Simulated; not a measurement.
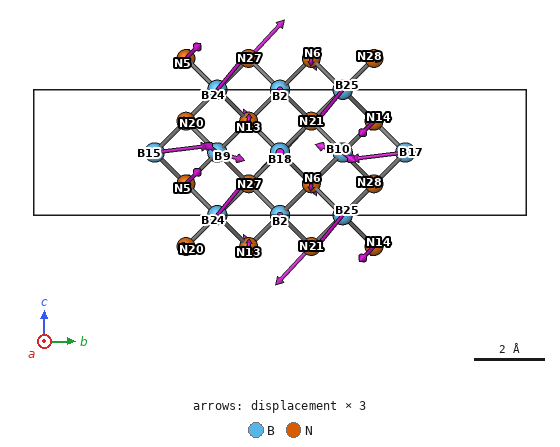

This is a relaxation of a wire of composition BN. The starting structure is drawn; purple arrows show the displacements (the part carried along by the change of the cell is left out), magnified 3 times.

The picture is a ball-and-stick view of the cell of the calculation, with the vacuum cut short (origin shifted), seen along the a axis.

Case: wire along [0 0 1], 28 atoms a period.

The calculation used an electronic-structure code, DFT PBE, scalar-relativistic, plane waves, PAW.

Input file:
```yaml
crystal:
  lattice:
    - [15.3, 0.0, 0.0]
    - [0.0, 16.5, 0.0]
    - [0.0, 0.0, 3.6246970252]
  atoms:
    - { symbol: B, position: [0.3519323111, 0.5, 0.0], spin: 0.3 }
    - { symbol: B, position: [0.5888406134, 0.5, 0.0], spin: 0.3 }
    - { symbol: "N", position: [0.4111593866, 0.3352410443, 0.25], spin: 0.3 }
    - { symbol: "N", position: [0.4111593866, 0.5549196519, 0.25], spin: 0.3 }
    - { symbol: "N", position: [0.6480676889, 0.3352410443, 0.25], spin: 0.3 }
    - { symbol: "N", position: [0.6480676889, 0.5549196519, 0.25], spin: 0.3 }
    - { symbol: B, position: [0.3519323111, 0.3901606962, 0.5], spin: 0.3 }
    - { symbol: B, position: [0.3519323111, 0.6098393038, 0.5], spin: 0.3 }
    - { symbol: B, position: [0.5888406134, 0.3901606962, 0.5], spin: 0.3 }
    - { symbol: B, position: [0.5888406134, 0.6098393038, 0.5], spin: 0.3 }
    - { symbol: "N", position: [0.4111593866, 0.4450803481, 0.75], spin: 0.3 }
    - { symbol: "N", position: [0.4111593866, 0.6647589557, 0.75], spin: 0.3 }
    - { symbol: "N", position: [0.6480676889, 0.4450803481, 0.75], spin: 0.3 }
    - { symbol: "N", position: [0.6480676889, 0.6647589557, 0.75], spin: 0.3 }
    - { symbol: B, position: [0.4703864622, 0.2803213924, 0.5], spin: 0.3 }
    - { symbol: B, position: [0.4703864622, 0.5, 0.5], spin: 0.3 }
    - { symbol: B, position: [0.4703864622, 0.7196786076, 0.5], spin: 0.3 }
    - { symbol: B, position: [0.7072947645, 0.5, 0.5], spin: 0.3 }
    - { symbol: "N", position: [0.2927052355, 0.5549196519, 0.75], spin: 0.3 }
    - { symbol: "N", position: [0.5296135378, 0.3352410443, 0.75], spin: 0.3 }
    - { symbol: "N", position: [0.5296135378, 0.5549196519, 0.75], spin: 0.3 }
    - { symbol: B, position: [0.4703864622, 0.3901606962, 0.0], spin: 0.3 }
    - { symbol: B, position: [0.4703864622, 0.6098393038, 0.0], spin: 0.3 }
    - { symbol: B, position: [0.7072947645, 0.3901606962, 0.0], spin: 0.3 }
    - { symbol: B, position: [0.7072947645, 0.6098393038, 0.0], spin: 0.3 }
    - { symbol: "N", position: [0.2927052355, 0.4450803481, 0.25], spin: 0.3 }
    - { symbol: "N", position: [0.5296135378, 0.4450803481, 0.25], spin: 0.3 }
    - { symbol: "N", position: [0.5296135378, 0.6647589557, 0.25], spin: 0.3 }
basis:
  ecutwfc: 420
kpoints:
  mp_grid: { grid: [1, 1, 9] }
hamiltonian:
  xc: pbe
scf:
  occupations: { method: gaussian, width: 0.05 }
  lower_state_search: "off"
output:
  forces: true
  stress: true
  eigenvalues: true
  populations: true
  write_density: true
  write_potential: true
  elf: true
  volumetric_format: npy
magnetization:
  spin_polarized: true
relax:
  adjacent_minimum: "off"
  f_tol: 0.02
  max_steps: 45
  cell: { fix: [a, b, alpha, beta, gamma], stress_tol: 0.03 }
```

Launched with:
```bash
dft run input.yaml --threads 4 --pin off --max-ram 11264MiB --backend cpu --events-out ev --progress --plain --runs-dir out
```

Describe the change and its energy.

The largest moves relative to the structure's centre, 0.54 Å, are those of B15 and B17. By element the largest moves are B 0.54 Å, N 0.52 Å. Along the periodic axis the drawn cell goes c 3.625 → 3.654 Å (+0.8 %). Near-neighbour distances that change, for instance: N19–N26 2.563 → 1.546 Å, B18–B24 2.563 → 2.119 Å, B10–B25 2.563 → 2.171 Å, B15–B22 2.563 → 2.204 Å. Among the angles between lasting bonds that change: N3–B15–N20 109.5° → 149.3°, N12–B8–N19 109.5° → 130.3°, N5–B24–N13 109.5° → 126.3°. Over 11 accepted moves (13 points after the start) the energy falls by 10.992 eV per cell of the calculation. The largest force component goes from 5.5 to 0.02 eV/Å. The line search rejected the trial step at point 5 of the run, counted from 0. At 1 point the geometry stayed and the basis and grid were re-selected for the new cell (energy shift of 8.8 meV per cell of the calculation at most each time). The program noted that the starting moments weren't kept. Cost: 13 min on 4 threads of Arm Neoverse V2, on a shared host, peak memory 2.3 GiB.
